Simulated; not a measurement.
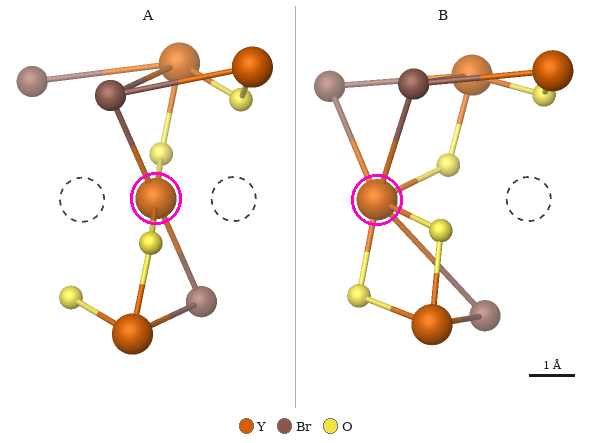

A vacancy jump of yttrium in YBrO (P4/nmm phase), in a cell of charge −3 (on a uniform background) with 23 atoms, whose images lie 7.6 Å apart. One frame is the relaxed vacancy; in the other the neighbouring Y atom (ringed) was set half-way along its jump of 3.51 Å and all atoms were relaxed in the symmetry of that start. Dashed circles mark empty sites. A ball-and-stick model of the slice 3.8 Å thick through the jump, out to 4.6 Å from its middle, seen across the jump.

These are results of DFT PBEsol, scalar-relativistic, plane waves, PAW, not measurements. (plane-wave cutoff 420 eV; k-point mesh 4 × 4 × 2; occupations gaussian; smearing width 0.05 eV; no spin polarisation; atoms relaxed in a fixed cell; force threshold 0.02 eV/Å).

What does the half-way point cost?

Frame A is the half-way start after relaxation. It lies 3.70 eV above the relaxed vacancy. The atom stays half-way, on the straight line. The symmetry of the start was kept and can hold it there, so for a path with one hump at the middle this is the barrier or an upper bound to it. There it has 2 O as nearest neighbours, the closest at 1.97 Å. The gap on the mesh is 3.95 eV with the relaxed vacancy and 2.45 eV half-way.

Limits of the set-up: the periodic images lie only 7.6 Å apart, so the values are limited by the cell's size; the cell is charged, on a uniform background, and energies carry no finite-size correction.

Cost: of two of the runs behind this (PBEsol relaxation; inputs of 23 atoms), the shorter needed 56 s of wall time and the longer 88 s, on 4 threads of AMD EPYC 9R14 (Zen 4). Launch command: `dft run input.yaml --threads 4 --pin off --max-ram 9216MiB --backend cpu --events-out ev --progress --plain --runs-dir out`. The hosts were shared, and the program was a development build.
